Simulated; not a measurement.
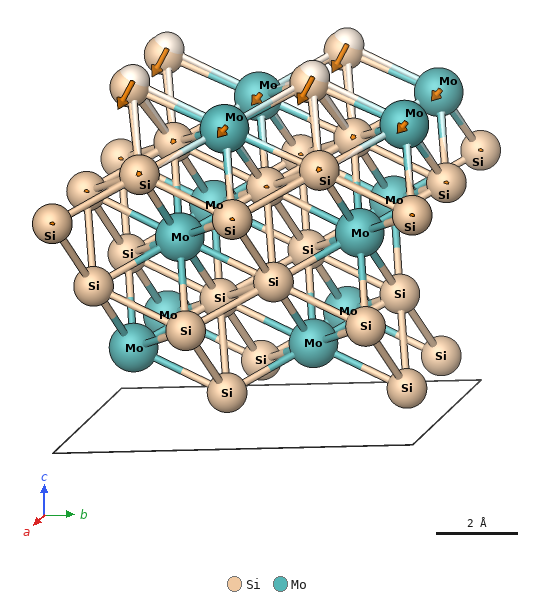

A constrained relaxation of a slab of composition Si2Mo (cut from the I4/mmm phase). The starting structure is drawn faded, the final one solid; orange arrows show the displacements, magnified 5 times.

The picture is a ball-and-stick view of the 2 × 2 repeat of the cell, outlined in the plane, without the vacuum, seen slightly off an axis.

Case: clean slab, lower half held. The slab is the (1 0 1) face of Si2Mo. 4 atoms are held fixed.

Theory: DFT PBEsol, scalar-relativistic, plane waves, PAW.

The input:
```yaml
crystal:
  lattice:
    - [3.1900701769, 0.0, 0.0]
    - [-1.5950350885, 4.2234640975, 0.0]
    - [0.0, 0.0, 24.8870703682]
  atoms:
    - { symbol: Si, position: [0.4298983544, 0.8597967088, 0.3415428122] }
    - { symbol: Mo, position: [0.1426273684, 0.2852547369, 0.3813107818] }
    - { symbol: Si, position: [0.8553563825, 0.710712765, 0.4210787514] }
    - { symbol: Si, position: [0.5725257228, 0.1450514456, 0.4602320304] }
    - { symbol: Mo, position: [0.2852547369, 0.5705094737, 0.5] }
    - { symbol: Si, position: [0.9979837509, 0.9959675018, 0.5397679696] }
    - { symbol: Si, position: [0.7151530912, 0.4303061825, 0.5789212486] }
    - { symbol: Mo, position: [0.4278821053, 0.8557642106, 0.6186892182] }
    - { symbol: Si, position: [0.1406111194, 0.2812222387, 0.6584571878] }
basis:
  ecutwfc: 420
kpoints:
  mp_grid: { grid: [10, 7, 1] }
hamiltonian:
  xc: pbesol
scf:
  occupations: { method: gaussian, width: 0.1 }
output:
  forces: true
  eigenvalues: true
relax:
  adjacent_minimum: "off"
  f_tol: 0.03
  max_steps: 70
  constraints: [{ sites: [0, 1, 2, 3] }]
efield:
  axis: 3
  dipole_correction: true
  ramp_width: 0.04
```

Run as
```bash
dft run input.yaml --threads 2 --pin off --max-ram 5120MiB --backend cpu --events-out ev --progress --plain --runs-dir out
```

Q: Which element moves most?

A: Silicon: up to 0.17 Å, against 0.08 Å for molybdenum.

Q: Describe the change and its energy.

A: The energy falls by 0.114 eV per cell of the calculation in 3 accepted moves (4 points after the start). Largest force component left free by the constraints: 0.93 eV/Å at the start, 0.025 eV/Å at the end. 1 step only repeated the SCF at the same geometry. The atom that moves furthest is Si9 (0.17 Å at 27° to the normal (−c side)). Largest moves by element: Si 0.17 Å, Mo 0.08 Å. The cell doesn't change. Near-neighbour distances that change, for instance: Si7–Si9 2.619 → 2.501 Å, Mo8–Si9 2.599 → 2.544 Å, Mo5–Si7 2.599 → 2.623 Å, Si6–Si7 2.580 → 2.600 Å. Among the angles between lasting bonds that change: Si7–Si9–Mo8 104.6° → 109.7°, Si7–Si9–Si7 75.0° → 79.2°, Mo8–Si9–Mo8 119.8° → 122.1°.
